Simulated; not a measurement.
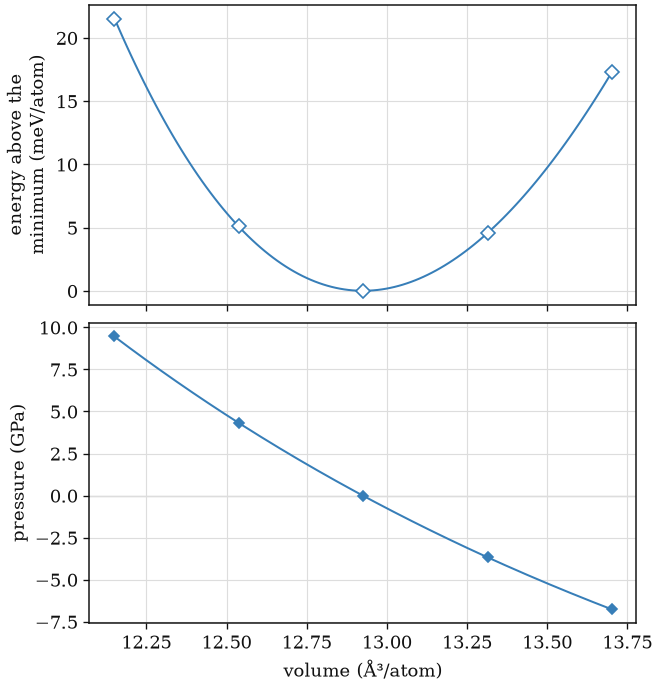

How it was computed, with an electronic-structure code: third-order Birch-Murnaghan fit to density functional energies at scaled volumes of the given relaxed cell, shape and atoms relaxed at each volume (as far as symmetry leaves them free); energies count from the fitted minimum; plane waves with PAW datasets, Γ-centred k mesh. Level: r2SCAN, no spin polarisation.

- wave cutoff: 500 eV
- k mesh: 14×14×14
- occupations: Gaussian
- smearing width: 0.1 eV

Cell as given: a = 2.957 Å, b = 2.957 Å, c = 2.957 Å, α = 90.00°, β = 90.00°, γ = 90.00°; 2 atoms.

Energy above the minimum and pressure against volume for AlCu, space group Pm-3m (No. 221).

A third-order Birch–Murnaghan fit gives V0 = 12.93 Å³/atom, B0 = 132 GPa and B′ = 4.6. The energy above the minimum is 21.5 meV/atom at volume 12.150 Å³/atom and 17.3 meV/atom at 13.701 Å³/atom; the lowest computed point is at volume 12.926 Å³/atom (0.0 meV/atom), and no other minimum shows among the points. The pressure falls from 9.46 GPa at volume 12.150 Å³/atom to −6.76 GPa at 13.701 Å³/atom, and changes sign near 12.93 Å³/atom. The solid is metallic at every point.

One of the inputs:
```
crystal:
  lattice:
    - [2.9861221666, 0.0, 0.0]
    - [0.0, 2.9861221666, 0.0]
    - [0.0, 0.0, 2.9861221666]
  atoms:
    - { symbol: Al, position: [0.0, 0.0, 0.0] }
    - { symbol: Cu, position: [0.5, 0.5, 0.5] }
basis:
  ecutwfc: 500
kpoints:
  mp_grid: { grid: [14, 14, 14] }
hamiltonian:
  xc: r2scan
scf:
  occupations: { method: gaussian, width: 0.1 }
output:
  forces: true
  stress: true
  eigenvalues: true
```

Command:
```bash
dft run input.yaml --threads 1 --pin off --max-ram 2560MiB --backend cpu --events-out ev --progress --plain --runs-dir out
```

Wall times with 2 atoms in the input, where recorded: r2SCAN single point (4 runs), 6.2 to 7.3 s each; r2SCAN cell relaxation, 36 s. They ran on one thread of Intel Xeon Platinum 8259CL (Skylake/Cascade Lake). This isn't a like-for-like benchmark. The hosts were shared, so the times are rough. The program was a development build.
